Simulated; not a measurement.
NaRuO2, space group R-3m:H (No. 166), a = 3.063 Å, b = 3.063 Å, c = 16.276 Å, α = 90.00°, β = 90.00°, γ = 120.00°

```tsv
site	Wyckoff	x	y	z
Na	3a	0.0000	0.0000	0.0000
Ru	3b	0.6667	0.3333	0.8333
O	6c	0.3333	0.6667	0.9032
```

Source: a calculation's input that goes back to an entry of the Crystallography Open Database (an earlier step may have relaxed or displaced it).

Question: Describe the coordination of Ru.

Answer: RuO6: a slightly distorted octahedron (coordination number 6, S = 0.20; next best trigonal prism, S = 16.5). Bonds: 6 × Ru–O 2.10 Å. The next neighbour, not counted, lies at 3.06 Å.

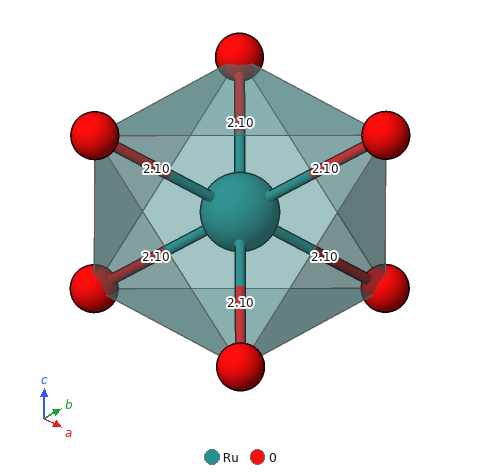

The polyhedron about Ru. Continuous shape measures are computed against ideal polyhedra (0 is ideal; above about 3 the distortion is strong).
